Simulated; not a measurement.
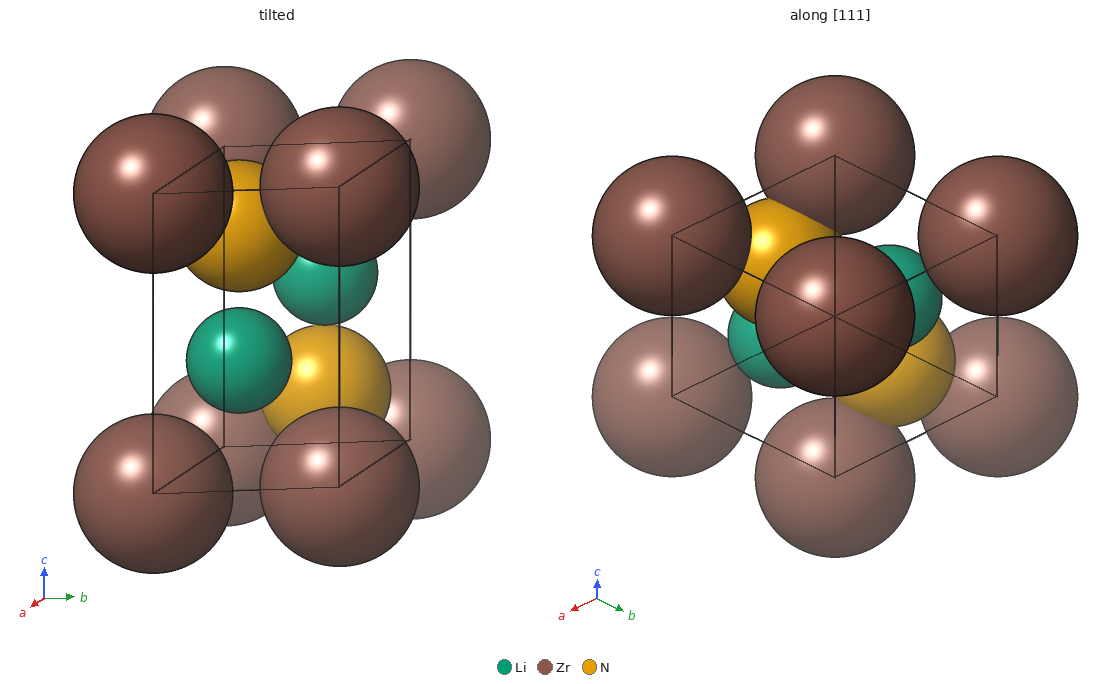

An orthographic space-filling view of the structure, slightly off an axis and along [111]. The lines enclose the conventional unit cell; boundary atoms appear with their images.

Give a description of the structure.

The formula is Li$_{2}$ZrN$_{2}$. It takes space group P3m1 (No. 156) on a primitive hexagonal lattice. The cell holds 5 atoms (2 Li, 1 Zr, 2 N), Z = 1. The coordination shell of Zr holds six N in a distorted octahedral arrangement. The N atoms are each bonded to four Li and three Zr. Some metal-metal contacts may not be counted.

The initial geometry was a structure listed in the Materials Project. The cell was then strained or its atoms displaced on purpose. It went into a calculation with the program.

At this level of theory the cell isn't at rest (forces up to 3.7 eV/Å), so its distances can differ from those at equilibrium, the more so the softer the solid.

The LDA single point behind this (5 atoms in its input) took 3.2 s on one thread (processor not recorded). The program was a development build.
